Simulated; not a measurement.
Structure data:

```
CELL_PARAMETERS angstrom
3.67000 0.00000 0.00000
0.00000 3.67000 0.00000
0.00000 0.00000 3.67000
ATOMIC_POSITIONS crystal
Ta 0.00000 0.00000 0.00000
Co 0.00000 0.50000 0.50000
Co 0.50000 0.00000 0.50000
Co 0.50000 0.50000 0.00000
```

Q: What crystal do these data define?

A: This is TaCo3. Space group: Pm-3m (No. 221). Lattice: primitive cubic. This arrangement goes by the name Cu₃Au (L1₂) type. The cell has 4 atoms, namely 1 Ta, 3 Co. Each Ta has twelve Co in a cuboctahedral arrangement at 2.60 Å. Each Co has eight Co and four Ta in a cuboctahedral arrangement (2.60 Å to Co, 2.60 Å to Ta). Some metal-metal contacts may not be counted. The bonds build a three-dimensional framework.

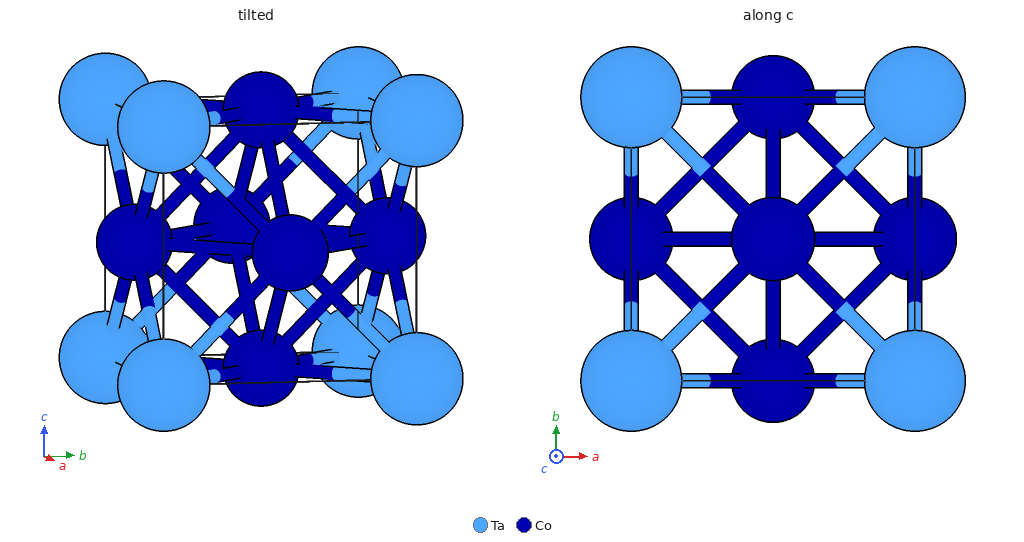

Drawn in the ball-and-stick manner and seen slightly off an axis and along the c axis. One conventional unit cell is framed, with atoms on its boundary repeated.

The initial geometry was a structure as deposited in the Crystallography Open Database. Earlier steps of the study may have refined or changed the cell and positions. It was run through an electronic-structure code as a DFT input.

At this level of theory the cell isn't at rest (stretched, at -22 GPa), so its distances can differ from those at equilibrium, the more so the softer the solid.

Timing: the run behind this (4 atoms in its input) needed 15 s on 2 threads of Arm Neoverse V1, with a peak memory of 0.4 GiB. Command: `dft run input.yaml --threads 2 --pin off --max-ram 6144MiB --backend cpu --events-out ev --progress --plain --runs-dir out`. The host was shared with other jobs. The program was a development build.
